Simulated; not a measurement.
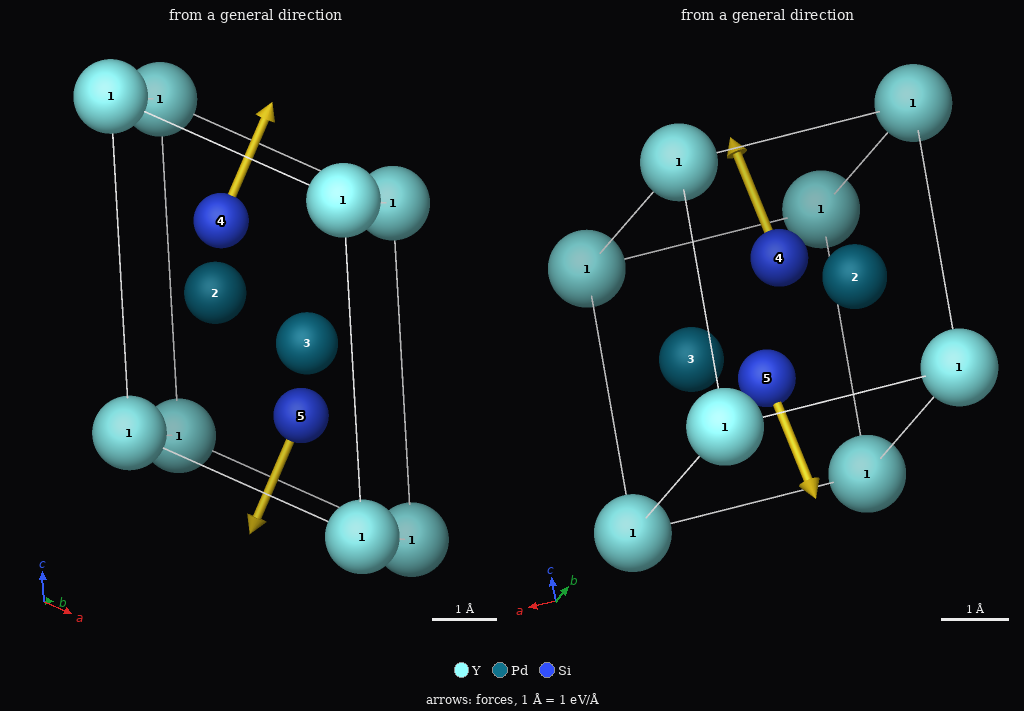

We look at a spheres-only model of the crystal from two general directions. The parallelepiped is the cell (the run's own, in a reduced setting). The arrows are the computed forces on the atoms.

System: YSi$_{2}$Pd$_{2}$. The calculation used an electronic-structure code, DFT, PAW plane waves, PBE, with wavefunction cutoff 420 eV, k-points about 0.36 Å⁻¹ apart, Fermi-Dirac smearing of 0.1 eV, collinear spins.

Question: Is this an equilibrium geometry?

Answer: No. The atoms still feel forces of up to about 1.6 eV/Å, far above a usual threshold of 0.01 to 0.03 eV/Å.

Question: Which atom is pushed hardest?

Answer: Si4 and Si5, about 1.6 eV/Å.

Note that this is a structure as deposited in the Crystallography Open Database, scaled to 97.3 % of the listed volume, and that it hasn't been relaxed. It went into a calculation with the program.

Run time: the run behind this (5 atoms in its input) needed 52 s on one thread (processor not recorded). The program was a development build.
